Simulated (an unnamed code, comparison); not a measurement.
System: WC (hexagonal WC), space group P-6m2 (No. 187).

Calculation (unnamed code): density functional and related methods for the ideal system with static nuclei, beside a published experiment.

The measurement: X-ray diffraction; polycrystalline pellet, spark plasma sintered, 99.996 wt% purity.

Settings: LDA: 420 eV, k mesh 18×18×14, own relaxed cell; PBE: 420 eV, k mesh 18×18×14, own relaxed cell; PBE+D3(BJ): 420 eV, k mesh 18×18×14, own relaxed cell; PBEsol: 420 eV, k mesh 18×18×16, own relaxed cell; r2SCAN: 500 eV, k mesh 18×18×14, own relaxed cell.

Predict the lattice constant c (P-6m2, standard setting) by several levels of theory beside the measured value. The cases: LDA; PBE; PBE+D3(BJ); PBEsol; r2SCAN.

The measured value is 2.837 Å. Nearest: r2SCAN. From nearest to farthest: r2SCAN 2.835 (−0.1 %); PBE+D3(BJ) 2.833 (−0.2 %); PBE 2.846 (+0.3 %); PBEsol 2.826 (−0.4 %); LDA 2.811 (−0.9 %) (values in Å). The measurement lies within the span of the levels: LDA falls short and PBE overshoots, the usual pattern of over- and underbinding.

```csv
source,lattice constant (Å)
LDA,2.811
PBE,2.846
PBE+D3(BJ),2.833
PBEsol,2.826
r2SCAN,2.835
measured,2.837
```

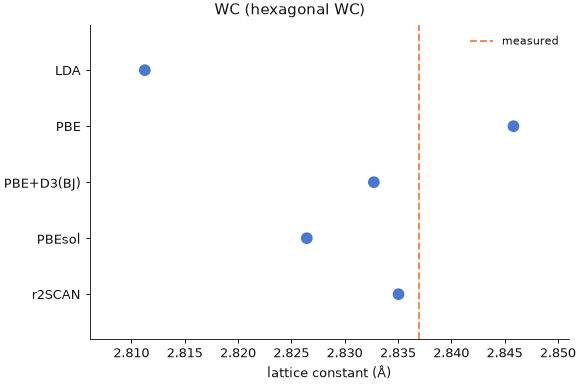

Caveats: about the measurement and the calculation: same hexagonal cell length of the same phase; measured presumably at room temperature, computed with static nuclei; runs made as convergence tests (coarser mesh, lower cutoff, thinner slab) are left out here.

Notes kept with the whole set of runs made for this paper; some concern runs or levels that aren't shown here:
- Warning in the output of PBE, cutoff lowered to 240 eV probe on 9×9×6, PBE, cutoff lowered to 240 eV relax on 18×18×14, PBE, cutoff lowered to 240 eV tightm on 18×18×14: Warning: basis.ecutwfc = 240 eV is below the records' recommended 420 eV, and the density's cutoff is lower with it unless basis.ecutrho_ratio is high enough to keep the records' density cutoff: compare with a run at a higher cutoff
- Cells, moduli and phonons were computed without spin-orbit coupling.
- The levels marked 'coarse k mesh' or 'cutoff lowered' are unconverged on purpose, to show what the saving costs.
- The runs used are flagged as follows: the cutoff lies below the one recommended for the datasets (PBE, cutoff lowered to 240 eV probe on 9×9×6, PBE, cutoff lowered to 240 eV relax on 18×18×14, PBE, cutoff lowered to 240 eV tightm on 18×18×14).
- The levels differ in their occupations: smearing of 0.15 eV for PBE, coarse k mesh, PBE, cutoff lowered to 240 eV, LDA, PBE, PBEsol, r2SCAN; smearing of 0.1 eV for PBE+D3(BJ).

Time and hardware: 16 of the runs behind this (unnamed code; inputs of 2 atoms) took 0.82 to 84 s of wall time each (median 23 s), on 1 to 2 threads of various Arm Neoverse and Intel Xeon processors (where recorded). Of these: PBEsol single point, 0.82 s on one thread; PBE single point (2 runs), 1.5 to 2.5 s each on one thread; PBE cell relaxation (5 runs), 9.5 to 81 s each on one thread; PBE+D3(BJ) cell relaxation, 31 s on one thread; LDA cell relaxation (3 runs), 18 to 46 s each on one thread; r2SCAN cell relaxation, 84 s on one thread. Launch command of the longest: `dft run input.yaml --threads 1 --pin off --max-ram 2560MiB --backend cpu --events-out ev --progress --plain --runs-dir out`. Each time covers all that its run computed. Some hosts were shared with other jobs. The unnamed code was a development build.
